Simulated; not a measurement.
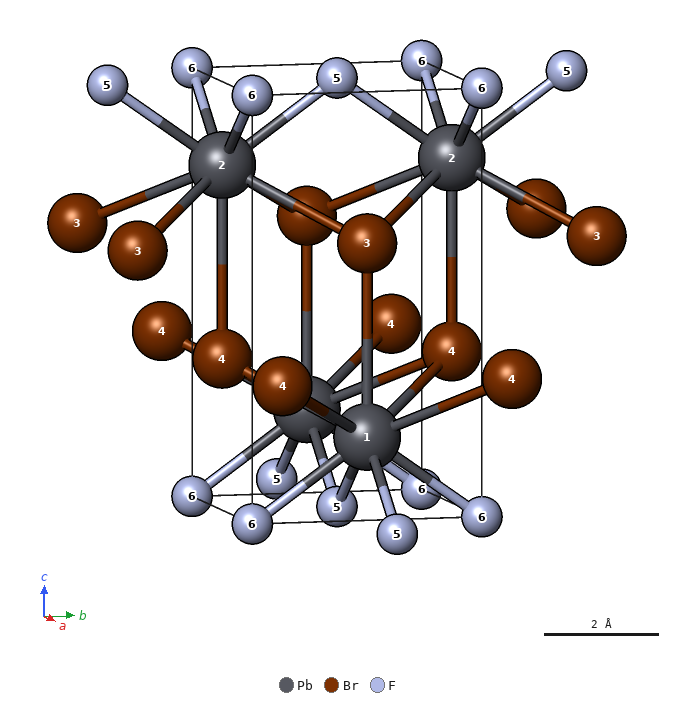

Fig. 1: The structure as given in the input (ball-and-stick view of the cell of the calculation, seen slightly off an axis; bonded neighbours outside the cell are drawn too; atoms are numbered from 1 in the order of the input).

**Band-structure calculation of PbBrF**

The run: band-structure calculation of PbBrF (P4/nmm, 6 atoms in the cell). Method and program: DFT PBE+D3(BJ), scalar-relativistic, plane waves, PAW, no spin polarisation.

The structure derives from an entry of the Crystallography Open Database. Figures and captions count atoms from 1; the log counts them from 0 in places.

## Input file
```yaml
crystal:
  lattice:
    - [4.1879909747, 0.0, 0.0]
    - [0.0, 4.1879909747, 0.0]
    - [0.0, 0.0, 7.6185674299]
  atoms:
    - { symbol: Pb, position: [0.0, 0.5, 0.1947162239] }
    - { symbol: Pb, position: [0.5, 0.0, 0.8052837761] }
    - { symbol: Br, position: [0.0, 0.5, 0.6463639176] }
    - { symbol: Br, position: [0.5, 0.0, 0.3536360824] }
    - { symbol: F, position: [0.5, 0.5, 0.0] }
    - { symbol: F, position: [0.0, 0.0, 0.0] }
basis:
  ecutwfc: 420
kpoints:
  mp_grid: { grid: [6, 6, 4] }
  band_path:
    path:
      - [[0.0, 0.0, 0.0], [0.0, 0.5, 0.0], [0.5, 0.5, 0.0], [0.0, 0.0, 0.0], [0.0, 0.0, 0.5], [0.0, 0.5, 0.5], [0.5, 0.5, 0.5], [0.0, 0.0, 0.5]]
      - [[0.0, 0.5, 0.0], [0.0, 0.5, 0.5]]
      - [[0.5, 0.5, 0.0], [0.5, 0.5, 0.5]]
    npoints: 14
hamiltonian:
  xc: pbe
  dispersion: d3bj
scf:
  occupations: { method: gaussian, width: 0.02 }
  n_extra_bands: 15
output:
  forces: true
  stress: true
  eigenvalues: true
  populations: true
  dos: { projected: true, de: 0.02, nscf_kmesh: { grid: [9, 9, 6] } }
  bader: true
  write_density: true
  write_potential: true
  elf: true
  volumetric_format: npy
```

Launch command:
```bash
dft run input.yaml --threads 1 --pin off --max-ram 2560MiB --backend cpu --events-out ev --progress --plain --runs-dir out
```

## What the program printed
```
scf.n_extra_bands = 15 over 28 filled bands (N_el = 56.0): the run solves 43 bands
Engine: dft, aarch64-unknown-linux-gnu
Pseudopotentials: kind: paw
Pseudopotential: Pb, paw, valence charge 14, recommended cutoff 420 eV (normal), Pb.paw
Pseudopotential: Br, paw, valence charge 7, recommended cutoff 420 eV (normal), Br.paw
Pseudopotential: F, paw, valence charge 7, recommended cutoff 420 eV (normal), F.paw
Functional definition: PBE
  parameter kappa = 0.804
  parameter beta = 0.06672455060314922
  exchange = pbe_x(kappa = kappa, mu = beta*pi^2/3)
  correlation = pbe_c(beta = beta)
Crystal: 6 atoms, lattice volume = 133.624 Å³
Basis set: ecut = 420 eV, 2593 PW (Γ), exchange–correlation on 60×60×108 points (8 copies of the dense FFT grid, shifted against one another)
Bands: 43, of which v1, the nominal top of the filled ones, is band 28 counted from 1 (27 counted from 0)
Symmetry: 16 space group operations
Space group: P4/nmm (ITA 129), of the structure as read, at distance tolerance 5.1e-5 Å
k-points: 30 of 144
Non-local potential: Pb, projectors of the file, l = 0: 2, l = 1: 2, l = 2: 2, l = 3: 2
Non-local potential: Br, projectors of the file, l = 0: 2, l = 1: 2, l = 2: 2
Non-local potential: F, projectors of the file, l = 0: 2, l = 1: 2, l = 2: 1
PAW form: soft (Blöchl's): semilocal exchange-correlation on the pseudo side does not see the compensation charge
PAW one-centre angular grid: Pb, 590 points (default); XC on 64 Gauss nodes
PAW one-centre angular grid: Br, 110 points (default); XC on 64 Gauss nodes
PAW one-centre angular grid: F, 110 points (default); XC on 64 Gauss nodes
Initial density: superposition of atomic densities (neutral atoms: chi_scale 0, normalization atom), corrected by the library's trained network
Initial wavefunctions: pseudopotential atomic-orbital guess
Functional: x = pbe(κ = 0.804, μ = 0.2195149727645171), c = pbe(β = 0.06672455060314922)
SCF iter   1: F=—  HF=-31001.749428 eV  |F-HF|=—  |Δ(HF+E_count)|=         —  Δρ=9.26e-4  dr2=8.11e-4  ethr=1.77e-3  ⟨swp⟩=7.8  Hψ=6541  notcnv=0  defer=80
preconditioner: auto → Resta (q_TF=auto, 2.360 Å⁻¹)  ε∞=2.7  [insulator: Δε(μ)=2.633 eV  Ē_g=18.209 eV  σ=0.020 eV  W_gap=1.00  n_scr=36 (ndim 8)  ℏωp=24.0 eV  f_vac=0.001  D(μ)=0.00/eV (n_scr^D=0)  ε∞_Penn≈2.7]
SCF iter   2: F=—  HF=-31001.749870 eV  |F-HF|=—  |Δ(HF+E_count)|=   4.42e-4  Δρ=5.09e-4  dr2=1.90e-4  ethr=1.45e-6  ⟨swp⟩=3.3  Hψ=2860  notcnv=0  defer=260
SCF iter   3: F=—  HF=-31001.750284 eV  |F-HF|=—  |Δ(HF+E_count)|=   4.14e-4  Δρ=9.23e-5  dr2=8.84e-6  ethr=3.39e-7  ⟨swp⟩=2.0  Hψ=1550  notcnv=0  defer=260
SCF iter   4: F=—  HF=-31001.750175 eV  |F-HF|=—  |Δ(HF+E_count)|=   1.09e-4  Δρ=2.64e-5  dr2=6.65e-7  ethr=1.58e-8  ⟨swp⟩=2.0  Hψ=1505  notcnv=0  defer=260
iter 5 did not close the SCF: its close was put off for the readings that it lacked (scf_convergence_deferred on its scf_iter line)
SCF iter   5: F=-31001.750176 eV  HF=-31001.750176 eV  |F-HF|=1.01e-8  |Δ(HF+E_count)|=   8.04e-7  Δρ=3.15e-6  dr2=1.68e-8  ethr=1.19e-9  ⟨swp⟩=2.1  Hψ=1555  notcnv=0  defer=260
SCF iter   6: F=-31001.750176 eV  HF=-31001.750176 eV  |F-HF|=5.64e-10  |Δ(HF+E_count)|=   1.44e-8  Δρ=9.02e-7  dr2=1.64e-9  ethr=2.99e-11  ⟨swp⟩=14.9  Hψ=10538  notcnv=0
SCF 1 converged in 6 iterations: F = -31001.750176 eV  dr2 = 1.64e-9
  greatest PAW one-centre occupation: 0.983 electrons in one spin orbital (limit 2), on the Pb atom at site 1 (counted from 0), in its partial waves of l = 2
NSCF: frozen V_eff on 129 k-points
NSCF: frozen V_eff on 60 k-points
SCF converged after 6 iterations
Free energy (F): -31001.750176 eV
Harris-Foulkes:  -31001.750176 eV  (|F-HF|=5.64e-10)
Internal energy: -31001.750176 eV  (E = F + TS)
E sigma→0 (E₀):  -31001.750176 eV
Fermi energy:    7.247548 eV
--- Per-component energies (eV) ---
  E_band       = -200.928364
  E_kinetic    = 1250.933118
  E_local      = -4375.859648  (includes V_loc(G=0)·N_el)
  E_nonlocal   = 987.783902
  E_hartree    = 1712.679402
  E_xc         = -1131.954749
  E_vxc        = -678.224736  (∫ρ·V_xc dr)
  E_paw        = -25697.441835  (= ΣΔE_a)
  E_vpaw       = -810.923283  (= ΣTr[D̂ρ^β])
  E_aug_tail   = 0.004181  (compensation charges beyond the density's cutoff)
  E_ewald      = -3746.444131
  E_disp       = -1.450416  (pairwise vdW)
  E_smearing   = -0.000000  (= −TS)
  E_closure    = 0.000000  (closes the sum)
  Σ components = -31001.750176   (vs F -31001.750176, Δ=0.00e0)
--- Forces (eV/Å), atoms counted from 1 ---
  atom   1  Pb     0.00000000     0.00000000     0.00053139
  atom   2  Pb     0.00000000     0.00000000    -0.00053139
  atom   3  Br     0.00000000     0.00000000    -0.00143925
  atom   4  Br     0.00000000     0.00000000     0.00143925
  atom   5  F      0.00000000     0.00000000    -0.00000000
  atom   6  F      0.00000000     0.00000000     0.00000000
  max |Σ_I F_I| component: 2.08e-17 eV/Å
--- Stress (GPa, compression-positive) ---
        0.006372       0.000000       0.000000
        0.000000       0.006372       0.000000
        0.000000       0.000000      -0.000953
  P = ⅓ Tr σ = 0.0039 GPa (0.039 kbar)
--- Band table (eV; the first three rows and the last of 30) ---
  k-point 0: bands = ["-16.0648", "-15.6989", "-9.6969", "-9.6803", "-9.6748", "-9.6748", "-9.6619", "-9.6308", "-9.6308", "-9.6242", "-9.6123", "-9.5621", "-7.7250", "-7.1948", "-1.1401", "0.1226", "1.7453", "1.7453", "2.8312", "3.1253", "3.1253", "3.6463", "4.0247", "4.4168", "4.4168", "5.0290", "5.0290", "5.6280", "9.5220", "10.5229", "11.7778", "11.7778", "12.4759", "12.4759", "12.5572", "14.5585", "15.3452", "15.6849", "16.9988", "16.9988", "17.5214", "18.6474", "19.1704"]
  k-point 1: bands = ["-16.0648", "-15.6989", "-9.6918", "-9.6805", "-9.6741", "-9.6741", "-9.6659", "-9.6315", "-9.6315", "-9.6242", "-9.6124", "-9.5619", "-7.7342", "-7.1887", "-1.0320", "-0.0550", "1.7572", "1.7572", "2.8309", "3.1240", "3.1240", "3.5689", "4.2603", "4.3111", "4.3111", "5.1331", "5.1331", "5.7826", "8.9885", "10.4009", "11.8533", "11.8533", "12.3750", "12.3750", "12.6418", "14.3572", "15.8185", "16.4570", "17.0028", "17.0028", "17.5516", "18.6807", "19.0088"]
  k-point 2: bands = ["-16.0647", "-15.6989", "-9.6837", "-9.6806", "-9.6733", "-9.6733", "-9.6728", "-9.6323", "-9.6323", "-9.6241", "-9.6125", "-9.5618", "-7.7431", "-7.1828", "-0.8727", "-0.2787", "1.7693", "1.7693", "2.8306", "3.1225", "3.1225", "3.5101", "4.2266", "4.2266", "4.5012", "5.2160", "5.2160", "5.9324", "8.5627", "10.1703", "11.9821", "11.9821", "12.2207", "12.2207", "12.7438", "14.1493", "16.5921", "17.0071", "17.0071", "17.5852", "17.7532", "18.1620", "18.7423"]
  k-point 29: bands = ["-15.8669", "-15.8669", "-9.7083", "-9.7083", "-9.6407", "-9.6407", "-9.6404", "-9.6404", "-9.6024", "-9.6024", "-9.5677", "-9.5677", "-7.0938", "-7.0938", "-1.1199", "-1.1199", "1.6469", "1.6469", "2.9967", "2.9967", "3.3463", "3.3463", "3.6536", "3.6536", "3.9448", "3.9448", "4.8293", "4.8293", "10.6118", "10.6118", "10.9494", "10.9494", "11.7689", "11.7689", "15.8877", "15.8877", "17.3026", "17.3026", "18.6083", "18.6083", "19.5486", "19.5486", "20.5486"]
--- Löwdin populations: 6 sites ---
  site symbol       q [e]
     0     Pb     13.1199
     1     Pb     13.1199
     2     Br      7.2772
     3     Br      7.2772
     4      F      7.5276
     5      F      7.5276
  spilling = 0.002690 (of n_electrons = 56.000000)
--- Bader charges: 6 sites ---
  site symbol  charge [e]  shift [e]
     0     Pb      1.3902     0.0000
     1     Pb      1.3902     0.0000
     2     Br     -0.6113     0.0000
     3     Br     -0.6113     0.0000
     4      F     -0.7789     0.0000
     5      F     -0.7789     0.0000
  estimated error of the sums over rays = 2.8e-4 e
```

## File bader_charges.tsv
```
# site	symbol	x_ang	y_ang	z_ang	partial_charge_e	electrons	volume_ang3	relative_density_drop	shared_charge_e	partial_wave_shift_e
# quadrature_error_electrons = 2.8e-4
0	Pb	0.0000	2.0940	1.4835	1.39015	80.60985	21.74	-	1.39015	0.00000
1	Pb	2.0940	0.0000	6.1351	1.39016	80.60984	21.74	-	1.39016	0.00000
2	Br	0.0000	2.0940	4.9244	-0.61127	35.61127	31.74	-	-0.61127	0.00000
3	Br	2.0940	0.0000	2.6942	-0.61127	35.61127	31.74	-	-0.61127	0.00000
4	F	2.0940	2.0940	0.0000	-0.77889	9.77889	13.33	-	-0.77889	0.00000
5	F	0.0000	0.0000	0.0000	-0.77889	9.77889	13.33	-	-0.77889	0.00000
```

## File populations.tsv
```
# site	symbol	l	j	q
# orbitals = lowdin
# n_electrons = 56.000000
# spilling = 0.002690
0	Pb	0_6S	-	1.962399
0	Pb	1_6P	-	1.159356
0	Pb	2_5D	-	9.998113
1	Pb	0_6S	-	1.962399
1	Pb	1_6P	-	1.159356
1	Pb	2_5D	-	9.998113
2	Br	0_4S	-	1.888383
2	Br	1_4P	-	5.388851
3	Br	0_4S	-	1.888383
3	Br	1_4P	-	5.388851
4	F	0_2S	-	1.919034
4	F	1_2P	-	5.608551
5	F	0_2S	-	1.919034
5	F	1_2P	-	5.608551
```

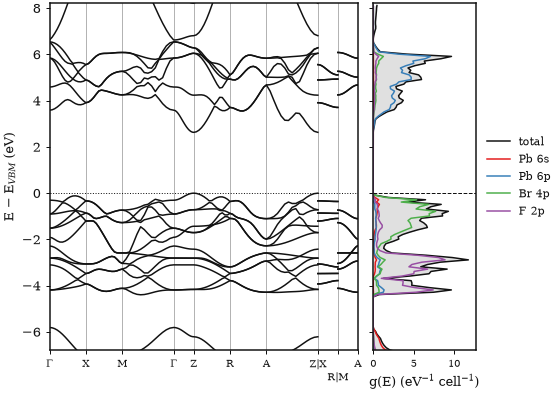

Fig. 2: Band structure along Γ–X–M–Γ–Z–R–A–Z|X–R|M–A and density of states (projected on Löwdin-orthogonalised atomic shells), with energies from the valence-band top. There is a gap of 2.63 eV on this path, direct, at Z.

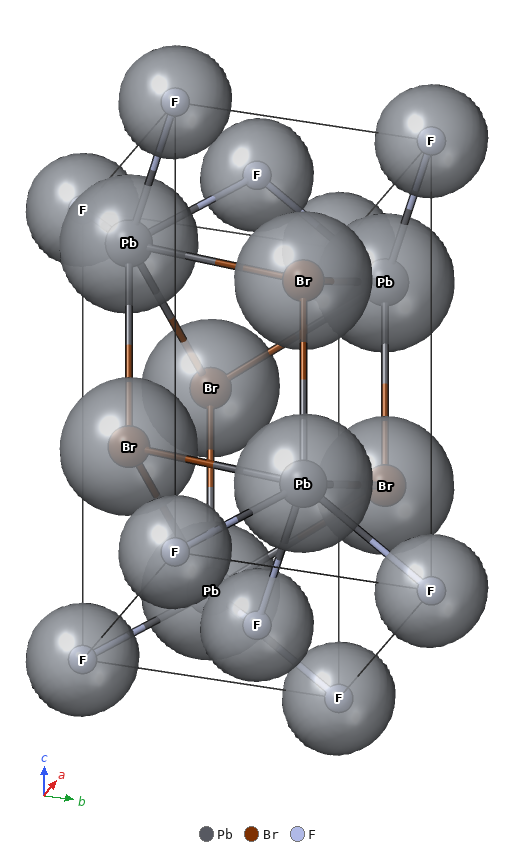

Fig. 3: Isosurface of the valence electron density at 0.5 e/Å³ (grey), seen at an oblique angle. Sticks mark near contacts. The outline is the cell set on symmetry axes. At this value the density breaks into separate islands; it holds about 75 % of the electrons treated as valence (semicore included). It is pinched off along the Pb–F (2.57 Å), Pb–Br (3.20 Å) and Pb–Br (3.44 Å) contacts. On the grid the lowest density along these lines, outside the cores, is 0.23 e/Å³ (Pb–F, 2.57 Å), 0.15 e/Å³ (Pb–Br, 3.20 Å) and 0.09 e/Å³ (Pb–Br, 3.44 Å). The plotted fields are those of the smooth pseudo-waves, so they aren't physical inside the PAW spheres.

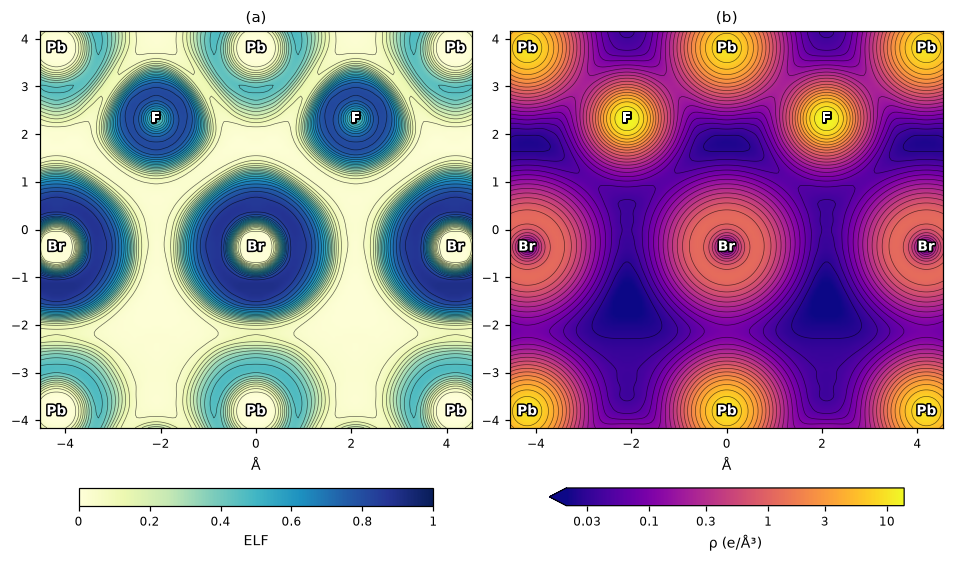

Fig. 4: (a) ELF; (b) valence pseudo-density on the (100) plane of the conventional cell. Atoms in the plane: Pb, Br and F. Pb–F (2.57 Å): ρ at the midpoint is about 0.25 e/Å³; the ELF is about 0.10 at the midpoint, which marks ionic bonding with no shared pair. Away from the nuclei the density in this plane falls to 0.02 e/Å³ at its lowest.

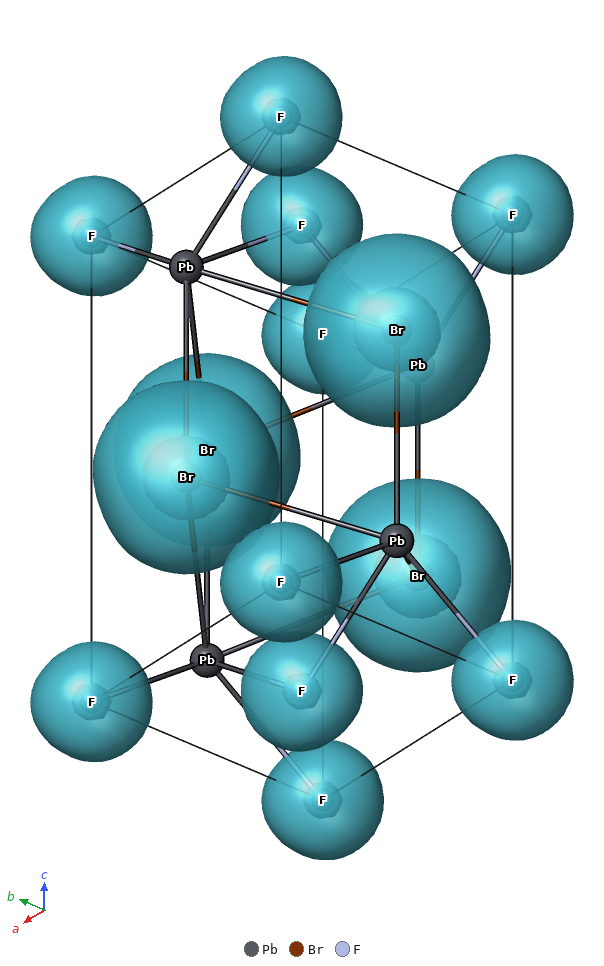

Fig. 5: Isosurface of the ELF at 0.65 (cyan), seen at an oblique angle. Core shells and regions of very low density are left out. Sticks mark near contacts. The outline is the cell set on symmetry axes. Along the contacts the grid gives the following. Pb–F (2.57 Å): the ELF is about 0.10 at the midpoint (a largely ionic contact). Pb–Br (3.20 Å): the ELF peaks at about 0.90 in the valence shell of Br, 0.9 Å from its nucleus, and drops to about 0.15 between the two atoms.

## Results in brief

```csv
quantity,value
outcome,converged
space group (tolerance 0.01 Å),P4/nmm (129)
electrons treated,56
free energy,−31001.7502 eV
Fermi energy,7.248 eV
gap on the k-point mesh,2.63 eV
gap on the band path,2.63 eV
pressure,0.00 GPa
largest force (length of the vector),0.001 eV/Å
hardware,"1 thread of Arm Neoverse V2, 24 GiB of memory available, shared host"
wall time,63 s
peak memory,0.62 GiB
```

## Remarks

Spin–orbit coupling is left out, which matters for Pb.
